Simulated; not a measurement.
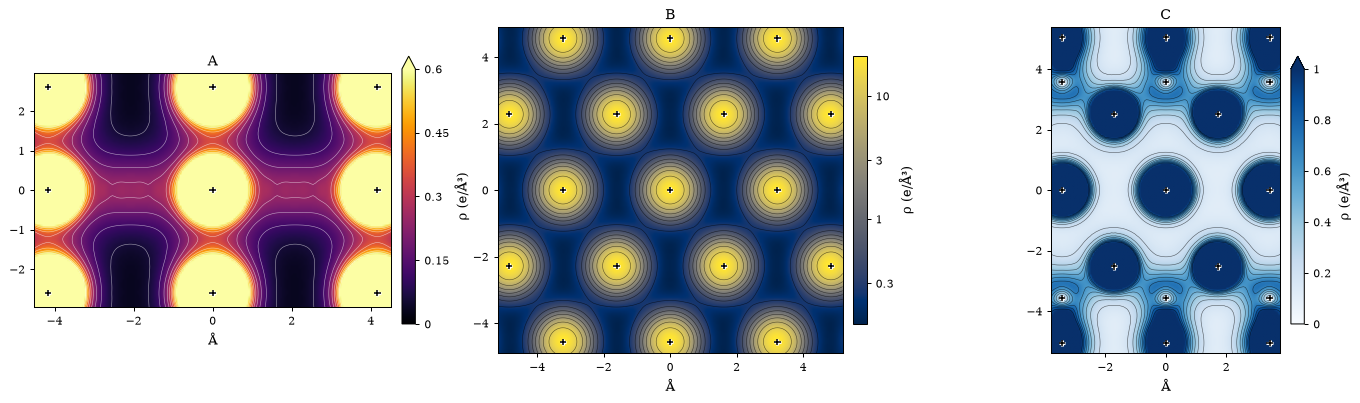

The valence electron density of 3 systems, each on a plane through atoms (crosses mark nuclei in the plane).

The calculation used DFT PBEsol, scalar-relativistic, plane waves, PAW.

System 1: Ag, the (101̄) plane of the conventional cell. Space group Im-3m; a structure from a database of computed crystals, not necessarily the ambient phase.

System 2: CoSn, the (11̄0) plane of the conventional cell. Space group P6/mmm; a structure from a database of computed crystals, not necessarily the ambient phase; computed without spin polarisation.

```
Co Sn
1.0
     5.21972    0.00000    0.00000
    -2.60986    4.52041    0.00000
     0.00000    0.00000    4.16847
Co Sn
3 3
Direct
  0.00000 0.50000 0.00000
  0.50000 0.50000 0.00000
  0.50000 0.00000 0.00000
  0.66667 0.33333 0.50000
  0.33333 0.66667 0.50000
  0.00000 0.00000 0.00000
```

System 3: YNi2B2C, the (010) plane of the conventional cell. Space group I4/mmm; a structure from a database of computed crystals, not necessarily the ambient phase; changed on purpose from its base cell (volume × 0.94, shape and atoms relaxed); computed pressure about 14 GPa in this cell; computed without spin polarisation.

### Match each panel to its system.

Panel A is system 2, CoSn: the plane holds Co and Sn. Panel B is system 1, Ag: the plane holds Ag. Ag–Ag (2.79 Å): ρ is about 0.25 e/Å³ halfway. Panel C is system 3, YNi2B2C: the plane holds Y, Ni, B and C. B–C (1.47 Å): ρ is about 1.5 e/Å³ halfway.

Wall time of the runs: PBEsol single point (2 runs, 2 to 6 atoms), 2.9 to 94 s each on one thread; PBEsol fixed-volume relaxation (6 atoms), 72 s on 2 threads. They ran on various Arm Neoverse and Intel Xeon processors. Launch command of the longest: `dft run input.yaml --threads 1 --pin off --max-ram 2560MiB --backend cpu --events-out ev --progress --plain --runs-dir out`. This isn't a like-for-like benchmark. The hosts were shared with other jobs. The program was a development build.
